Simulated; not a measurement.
## Energy of PtS2 along a strain of the cell

System: PtS2 (3 atoms in the cell).
Method: DFT LDA+D3(BJ), scalar-relativistic, plane waves, PAW, PAW set soft_1, no spin polarisation.

The 5 runs differ only in the geometry, by a strain of the cell at fixed fractional positions. Against run 3, the strain is εxx = −0.5 η, εyy = −0.5 η and εzz = η. The structure derives from an entry of the Crystallography Open Database.

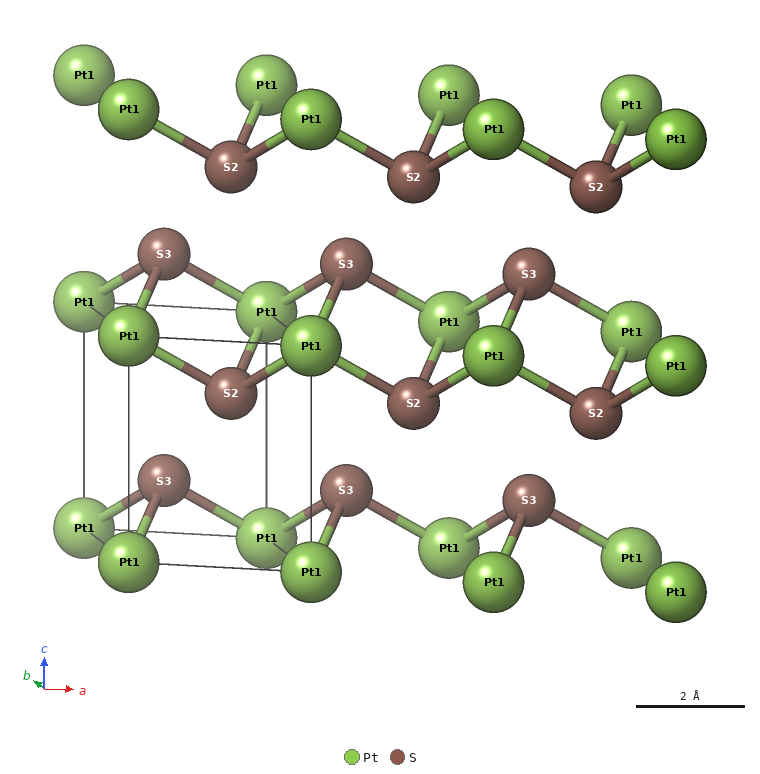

Figure 1. The structure of run 3 (ball-and-stick view of the cell of the calculation, set on other vectors, repeated 3 × 1 × 2, seen slightly off an axis; atoms are numbered from 1 in the order of the input).

## Input of run 3
```yaml
crystal:
  lattice:
    - [3.5383835745, 0.0, 0.0]
    - [-1.7691917873, 3.0643300639, 0.0]
    - [0.0, 0.0, 4.2854730947]
  atoms:
    - { symbol: Pt, position: [0.0, 0.0, 0.0] }
    - { symbol: S, position: [0.3097349873, 0.6666666667, 0.2760594049] }
    - { symbol: S, position: [0.6902650127, 0.3333333333, 0.7239405951] }
basis:
  ecutwfc: 420
kpoints:
  mp_grid: { grid: [15, 15, 10] }
hamiltonian:
  xc: lda
  pseudopotentials: { kind: paw, paw: { folder: soft_1 } }
  dispersion: d3bj
scf:
  occupations: { method: gaussian, width: 0.15 }
output:
  forces: true
  stress: true
  eigenvalues: true
```

Command:
```bash
dft run input.yaml --threads 1 --pin off --max-ram 2048MiB --backend cpu --events-out ev --progress --plain --runs-dir out
```

Run 2 differs from it as follows:
```diff
-    - [3.5383835745, 0.0, 0.0]
-    - [-1.7691917873, 3.0643300639, 0.0]
-    - [0.0, 0.0, 4.2854730947]
+    - [3.6003052871, 0.0, 0.0]
+    - [-1.8001526436, 3.11795584, 0.0]
+    - [0.0, 0.0, 4.1354815364]
```

## Results, with one run withheld

```tsv
run	strain parameter η (%)	free energy per atom, from the lowest run given (meV)	pressure (GPa)
1	−7.0000	42.25	−2.89
2	−3.5000	?	?
3	0.0000	0.00	0.89
4	3.5000	10.54	3.43
5	7.0000	41.38	6.31
```

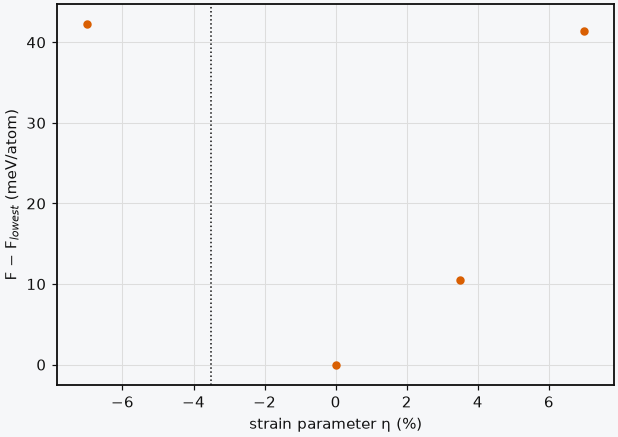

Figure 2. Free energy per atom of the runs given; the dotted line marks run 2.

Estimate the energy of run 2 from the others.

A quadratic polynomial in the coordinate, fitted to the 4 runs given, misses them by at most 0.18 meV per atom. With x = η − 0.8750, it reads F = 0.73533 + 1.4336 x + 0.85111 x² (meV per atom). At run 2 it gives 10.75 meV per atom, and the run itself gives 10.56. The fit has its minimum at η = 0.0328 %.

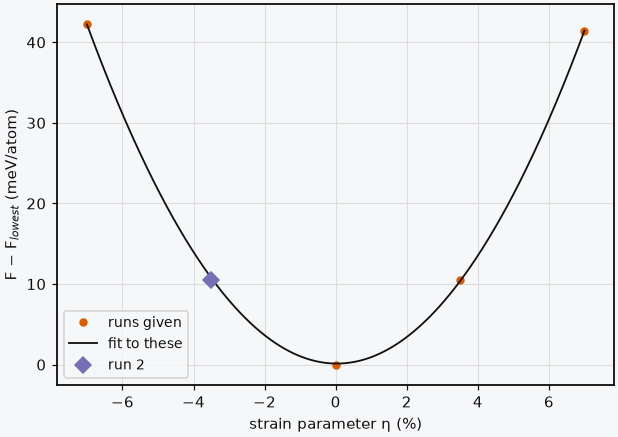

Figure 3. The fit and the withheld run.

## Output, shortened to warnings, some set-up lines, iterations and results (run 2)
```
Warning: [file] the record states the generating functional pbe (its physics header spells it `PBE`), which answers neither for hamiltonian.xc's functional nor for the lda family's — results may be inconsistent (PPs are generated against a specific XC)
Warning: [file] the record states the generating functional pbe (its physics header spells it `PBE`), which answers neither for hamiltonian.xc's functional nor for the lda family's — results may be inconsistent (PPs are generated against a specific XC)
Warning: the engine holds no damping parameters fitted to this dispersion correction and functional, so the run takes those fitted to pbe (hamiltonian.dispersion, under Limitations)
Basis set: ecut = 420 eV, 865 PW (Γ)
Symmetry: 2 space group operations
k-points: 1126 of 2250
Initial density: superposition of atomic densities (chi_scale 0.1, normalization cell, long waves kept (reshape's long-wave potential 0.00 eV rms))
[...]
SCF iter   1: F=—  HF=-13988.561781 eV  |F-HF|=—  |Δ(HF+E_count)|=         —  Δρ=7.84e-2  dr2=2.38e0  ethr=3.10e-3  ⟨swp⟩=6.1  Hψ=115676  notcnv=0
SCF iter   2: F=—  HF=-13988.069313 eV  |F-HF|=—  |Δ(HF+E_count)|=   4.92e-1  Δρ=2.70e-2  dr2=1.09e-1  ethr=3.10e-3  ⟨swp⟩=2.5  Hψ=45057  notcnv=0
SCF iter   3: F=—  HF=-13988.055938 eV  |F-HF|=—  |Δ(HF+E_count)|=   1.34e-2  Δρ=1.39e-2  dr2=3.49e-2  ethr=3.65e-4  ⟨swp⟩=1.1  Hψ=21678  notcnv=0
SCF iter   4: F=—  HF=-13988.049002 eV  |F-HF|=—  |Δ(HF+E_count)|=   6.94e-3  Δρ=1.76e-3  dr2=1.10e-3  ethr=1.16e-4  ⟨swp⟩=2.3  Hψ=29880  notcnv=0
SCF iter   5: F=—  HF=-13988.048878 eV  |F-HF|=—  |Δ(HF+E_count)|=   1.25e-4  Δρ=2.79e-4  dr2=3.25e-5  ethr=3.66e-6  ⟨swp⟩=2.8  Hψ=37523  notcnv=0
SCF iter   6: F=—  HF=-13988.048882 eV  |F-HF|=—  |Δ(HF+E_count)|=   4.70e-6  Δρ=6.82e-5  dr2=3.51e-6  ethr=1.08e-7  ⟨swp⟩=2.5  Hψ=36914  notcnv=0
SCF iter   7: F=-13988.048882 eV  HF=-13988.048882 eV  |F-HF|=6.44e-9  |Δ(HF+E_count)|=   4.45e-7  Δρ=1.03e-5  dr2=3.54e-8  ethr=3.33e-10  ⟨swp⟩=6.0  Hψ=125895  notcnv=0
SCF 1 converged in 7 iterations: F = -13988.048882 eV  dr2 = 3.54e-8
SCF converged after 7 iterations
Free energy (F): -13988.048882 eV
Harris-Foulkes:  -13988.048882 eV  (|F-HF|=6.44e-9)
Internal energy: -13988.044889 eV  (E = F + TS)
E sigma→0 (E₀):  -13988.046886 eV
Entropy (-TS):   -0.003993 eV (-1.331 meV/atom)
Fermi energy:    14.145795 eV
--- Per-component energies (eV) ---
  E_band       = -238.664884
  E_kinetic    = 812.172865
  E_local      = -2458.004262  (includes V_loc(G=0)·N_el)
  E_nonlocal   = 282.181289
  E_hartree    = 954.856692
  E_xc         = -409.485090
  E_vxc        = -439.740594  (∫ρ·V_xc dr)
  E_paw        = -10360.744907  (= ΣΔE_a)
  E_vpaw       = -344.983592  (= ΣTr[D̂ρ^β])
  E_aug_tail   = 0.001115  (compensation charges beyond the density's cutoff)
  E_ewald      = -2808.271327
  E_disp       = -1.521567  (pairwise vdW)
  E_core_change = 0.770303  (= ΣΔE_core)
  E_smearing   = -0.003993  (= −TS)
  E_closure    = 0.000000  (closes the sum)
  Σ components = -13988.048882   (vs F -13988.048882, Δ=0.00e0)
--- Forces (eV/Å), atoms counted from 1 ---
  atom   1  Pt     0.00000000     0.00000000     0.00000000
  atom   2  S      0.85107151    -0.11236620     0.14708131
  atom   3  S     -0.85107151     0.11236620    -0.14708131
  max |Σ_I F_I| component: 0.00e0 eV/Å
--- Stress (GPa, compression-positive) ---
       -2.744967      -2.535436       4.846173
       -2.535436      -3.859700      -0.637324
        4.846174      -0.637324       2.916724
  P = ⅓ Tr σ = -1.2293 GPa (-12.293 kbar)
```

Notes on the run: the PAW datasets were made with another functional; the dispersion correction has no parameters fitted for this combination and takes those fitted for PBE. Spin–orbit coupling is left out, which matters for Pt.

Time and hardware: 5 timed runs behind this (LDA+D3(BJ) single point; inputs of 3 atoms) took 36 to 44 s of wall time each (median 39 s), on one thread of Arm Neoverse V2. The hosts were shared with other jobs. The program was a development build.
